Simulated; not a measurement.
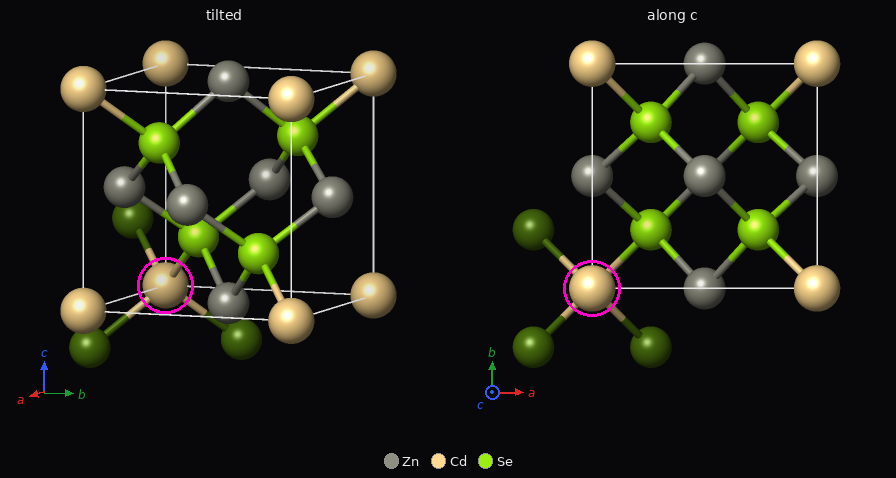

A ball-and-stick rendering, viewed slightly off an axis and along the c axis. The box is the conventional unit cell; atoms on or close to its faces, edges and corners are drawn wherever they repeat. The neighbours of the ringed atom that lie outside the box are added in fainter colours.

Bonds are drawn for Cd–Se up to 3.28 Å, Se–Zn up to 3.09 Å (cut-off distances).

> Which compound is drawn?

Zn$_{3}$CdSe$_{4}$. The cell holds 3 Zn, 1 Cd, 4 Se, counting shared atoms by their share.

> Name the atom inside the ring and give its neighbours.

It is the only cadmium atom in the cell, bonded to four Se in a tetrahedral arrangement.

> Which of the Bravais lattices applies?

Primitive cubic.

> How do the bonded atoms link up through the crystal?

The bonds build a three-dimensional framework.

The model was built from a structure listed in the Materials Project. Earlier steps of the study may have refined or changed the cell and positions. It was run through an electronic-structure code as a DFT input.

Time and hardware: the PBEsol phonon run behind this needed 3.5 min of wall time on 2 threads of Arm Neoverse V2, with a peak memory of 1.3 GiB. The host was shared, so the time is rough. The program was a development build.
